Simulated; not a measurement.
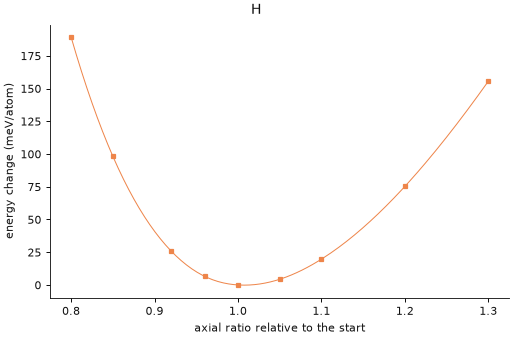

The plot gives the computed energy change against relative axial ratio for H, space group P4/mmm (No. 123).

Structure:
```
CELL_PARAMETERS angstrom
2.64964 0.00000 0.00000
0.00000 2.64964 0.00000
0.00000 0.00000 0.98049
ATOMIC_POSITIONS crystal
H 0.00000 0.00000 0.50000
```

Method: deformation of a crystal at fixed volume, lengths along the axis scaled against those across it, fractional coordinates fixed, by plane-wave density functional theory with PAW datasets, free energies less that of the undisturbed cell, pressure positive in compression; scalar-relativistic. Level: PBEsol, no spin polarisation.

wave cutoff 420 eV; k mesh 12×12×30; occupations Gaussian; smearing width 0.05 eV; k shift (0, 0, 0) (mesh steps); start as given; path tetragonal; axis direction (0, 0, 1) (Cartesian unit vector).

From this curve and the settings, what does the calculation give for the pressure at the same points?

The pressure falls from 21.0 GPa at relative axial ratio 0.80 to −12.4 GPa at 1.30, and changes sign near 1.03.

| axial ratio relative to the start | pressure (GPa) |
| --- | --- |
| 0.80 | 21.0 |
| 0.85 | 15.0 |
| 0.92 | 8.1 |
| 0.96 | 4.8 |
| 1.00 | 1.9 |
| 1.05 | −1.5 |
| 1.10 | −4.4 |
| 1.20 | −9.0 |
| 1.30 | −12.4 |

Keep in mind: bands overlap; reference crystal is not relaxed; the atomic fractions, and in a volume scan the shape, are frozen while scaling, which makes layered, chain and framework solids too stiff.

Run times: 9 of the runs behind this (PBEsol single point) took 0.93 to 1.1 s of wall time each (median 1 s), on one thread (processor not recorded). The program was a development build.
